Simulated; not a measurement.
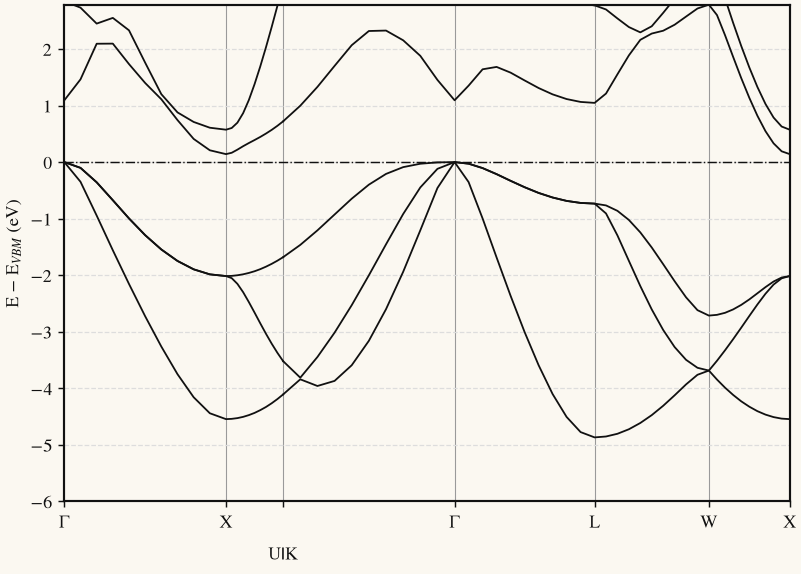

Band structure. Energies are counted from the top of the valence band.

Which system does the plot belong to?
A. C, space group P6_3/mmc, 12 atoms in the cell (a = 2.522 Å, c = 12.356 Å (hexagonal axes)); revPBE
B. PtSeS, space group P3m1, 3 atoms in the cell (a = 3.682 Å, c = 5.426 Å (hexagonal axes)); PBE0
C. antifluorite-type Mg2Ge, space group Fm-3m (No. 225), 3 atoms in the primitive cell, relaxed with r2SCAN (cubic a = 6.366 Å); PBE
D. NiAs-type BaO, space group P6_3/mmc, 4 atoms in the cell (a = 3.819 Å, c = 6.654 Å (hexagonal axes)); PBE0

Answer. C. The material is gapped. The gap along this path is 0.14 eV and indirect, from the valence-band top at Γ to the conduction-band bottom at X; the smallest direct gap is 1.09 eV, at Γ. Three bands meet at the valence-band top at Γ: it is triply degenerate (spin aside). The direct gaps are 2.16 eV at X, 1.78 eV at L and 1.09 eV at Γ. A face-centred cubic lattice: the path Γ–X–U|K–Γ–L–W–X runs through the special points of its Brillouin zone.

PBE, built-in PAW set, no spin polarisation, no spin-orbit coupling, 8×8×8 k mesh, 420 eV cutoff, Fermi-Dirac smearing of 0.02 eV.

Spin-orbit coupling is left out, which matters for Ge. LDA, GGA and most meta-GGA functionals understate gaps. The cell comes from a database of computed structures, and whether it is the stable form of this composition wasn't checked.

Wall-clock times: PBE band structure (3 atoms), 2.1 s on 2 threads of Intel Xeon 6975P-C (Granite Rapids); revPBE band structure (12 atoms), 4.3 s on 4 threads of Intel Xeon at 2.7 GHz; PBE0 band structure (2 runs, 3 to 4 atoms), 55 to 85 s each on one NVIDIA H100 GPU, with 2 threads of AMD EPYC 7R13 (Zen 3). The times give a sense of scale, and aren't a controlled comparison. The hosts were shared, so the times are rough. The program was a development build.
